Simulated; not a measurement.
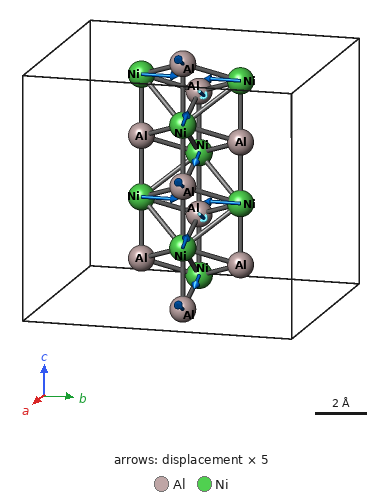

This is a relaxation of a wire of composition AlNi. The starting structure is drawn; blue arrows show the displacements (the part carried along by the change of the cell is left out), 5 times their true length.

The picture is a ball-and-stick view of the 2 repeat of the cell, with the vacuum cut short, seen slightly off an axis.

Case: wire along [1 1 1], 8 atoms a period.

These are results of DFT PBE, scalar-relativistic, plane waves, PAW, not measurements. (plane-wave cutoff 420 eV; k-point mesh 1 × 1 × 11; occupations gaussian; smearing width 0.05 eV; no spin polarisation; cell relaxed at fixed a, b, alpha, beta, gamma; force threshold 0.02 eV/Å; at most 45 steps)

Question: Which element moves most?

Answer: Nickel: up to 0.31 Å, against 0.21 Å for aluminium.

Question: Describe the change and its energy.

Answer: The energy falls by 0.818 eV per cell of the calculation in 4 accepted moves (5 points after the start). Largest force component: 1.3 eV/Å at the start, 0.008 eV/Å at the end. The SCF was repeated once at an unchanged geometry on a basis and grid sized afresh for the cell, which shifted the energy by 2.0 meV per cell of the calculation at most. The largest moves relative to the structure's centre, 0.31 Å, are those of Ni atoms. By element the largest moves are Ni 0.31 Å, Al 0.21 Å. Along the periodic axis the drawn cell goes c 10.022 → 9.459 Å (−5.6 %). Among the contacts that change: Ni–Ni 2.893 → 2.513 Å, Ni–Ni 2.893 → 2.691 Å, Al–Ni 2.505 → 2.379 Å, Al–Ni 2.505 → 2.400 Å. Bond angles that change, for instance: Ni–Al–Ni 180.0° → 163.7°, Al–Ni–Al 70.5° → 86.1°, Ni–Al–Ni 109.5° → 93.9°. The run took 21 s on 4 threads of Intel(R) Xeon(R) 6975P-C (Granite Rapids), on a shared host, peak memory 1.3 GiB.

Limits of the set-up: the k-point mesh may be coarse for a cell with partly filled bands.
